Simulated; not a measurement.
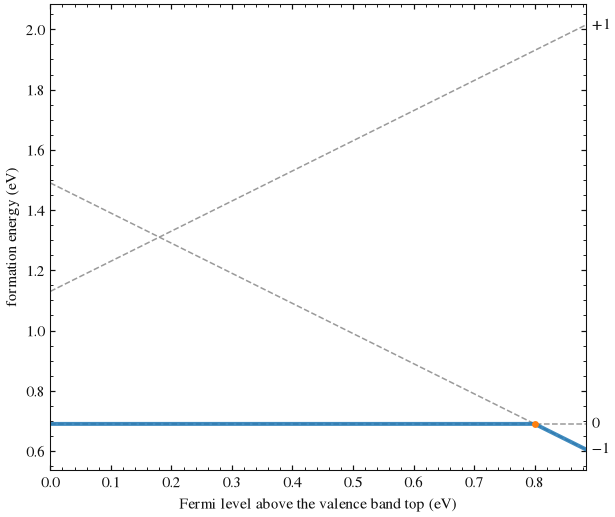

Formation energy of each charge state against the Fermi level for substitution (removed W, added Cr) in WS₂. The thick line follows the lowest charge state; the axis spans the host's computed gap.

The stable charge changes at 0.80 eV (0/−1) above the valence band top. Of the charges run, the lowest is 0 at the valence band top, 0 at mid-gap and −1 at the conduction band bottom, 0.88 eV higher. With the Fermi level at mid-gap the formation energy is 0.7 eV against the elements' standard states.

How it was computed, with an electronic-structure code: charge states of a point defect in a periodic supercell, each relaxed, energies over the elements' standard states with the Fermi level at the host's valence band top, point-charge and potential alignment terms added, no band filling term, levels over that top; plane waves with PAW datasets; energies extrapolated to zero smearing. Level: PBE with D3(BJ), allowed.

```
                   setting                                                        value
   host atoms in supercell                                                           24
               wave cutoff                                                       420 eV
                    k mesh                                                        3×3×2
               occupations                                                     Gaussian
            smearing width                                                      0.01 eV
                   k shift                                     (0, 0, 0.5) (mesh steps)
        start displacement                                                       0.05 Å
               defect kind                                                 substitution
           removed element                                                            W
             added element                                                           Cr
              defect place  (0.3333, 0.6667, 0.7499) (fraction of the host cell vector)
                  host gap                                                     0.884 eV
static dielectric xx yy zz                                         (14.17, 14.17, 6.65)
```

Cell as given: a = 3.154 Å, b = 3.154 Å, c = 12.145 Å, α = 90.00°, β = 90.00°, γ = 120.00°; 6 atoms.

Note: another magnetic order may lie lower; charged cell in a neutralising background; coarse k mesh; fractional moment from partly filled bands; narrow smearing for a metal; odd k mesh can miss points on the zone edge; potential alignment in doubt; random start near the defect, other minima possible; small supercell; starting moments lost.

Wall time of the runs with 24 atoms in the input: PBE+D3(BJ) single point, 1.3 s on 4 threads of AMD EPYC 9R45 (Zen 5); PBE+D3(BJ) relaxation (3 runs), 5.9 to 9.9 min each on 4 threads of AMD EPYC 7R43 (Zen 3). Launch command: `dft run input.yaml --threads 4 --pin off --max-ram 10240MiB --backend cpu --events-out ev --progress --plain --runs-dir out`. This isn't a like-for-like benchmark. The machines were shared, so the times are rough. The program was a development build.
